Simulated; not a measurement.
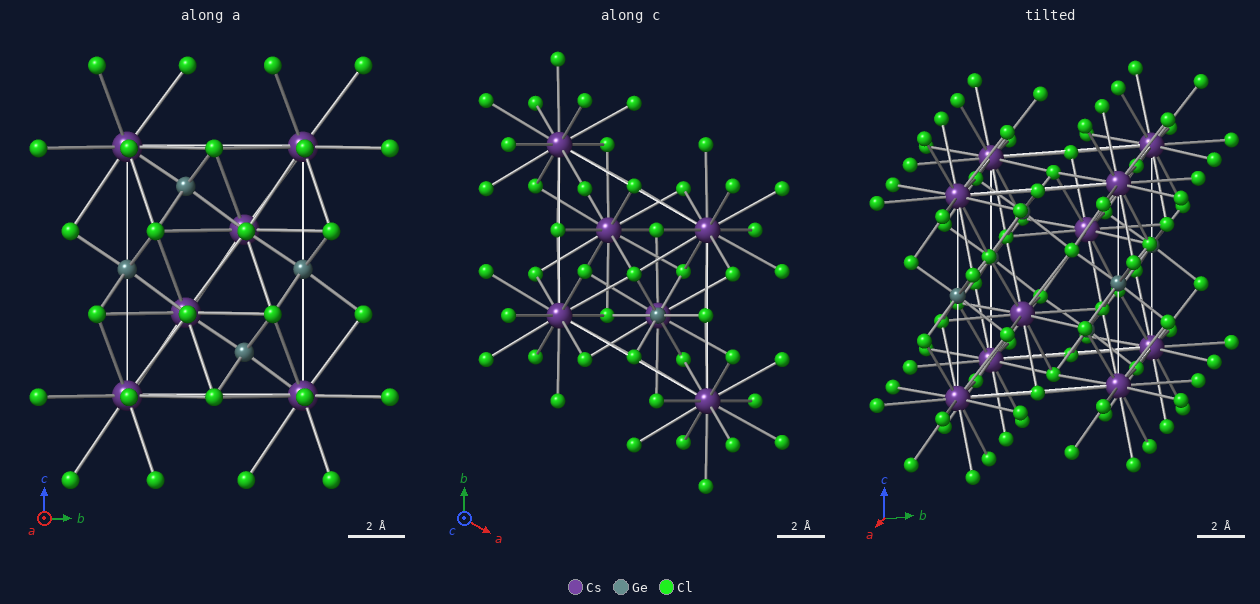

A ball-and-stick rendering, viewed along the a axis, along the c axis and slightly off an axis. Atoms at the boundary of the conventional unit cell (the box) are drawn once for each face, edge or corner they touch. Some neighbours outside the box are added.

Bonds shown: Cl–Cs up to 4.50 Å, Cl–Ge up to 2.89 Å (cut-off distances).

The composition is CsGeCl3.

**Which atoms are bonded to Cs?**

Each Cs has twelve Cl in a cuboctahedral arrangement at about 3.6 Å.

**Give the coordination environment of Ge.**

Six Cl in a distorted octahedral arrangement at about 2.5 to 2.7 Å.

**Is the bonded network molecular, chain-like, layered or three-dimensional?**

The bonds build a three-dimensional framework.

Origin of the cell: a structure listed in the Materials Project. Earlier steps of the study may have refined or changed the cell and positions. The program was used for an electronic-structure calculation on it.

Time and hardware: the LDA single point behind this (5 atoms in its input) took 23 s (wall time) on one thread of Intel Xeon at 2.5 GHz (Skylake/Cascade Lake), with a peak memory of 0.42 GiB. The host was shared, and the program was a development build.
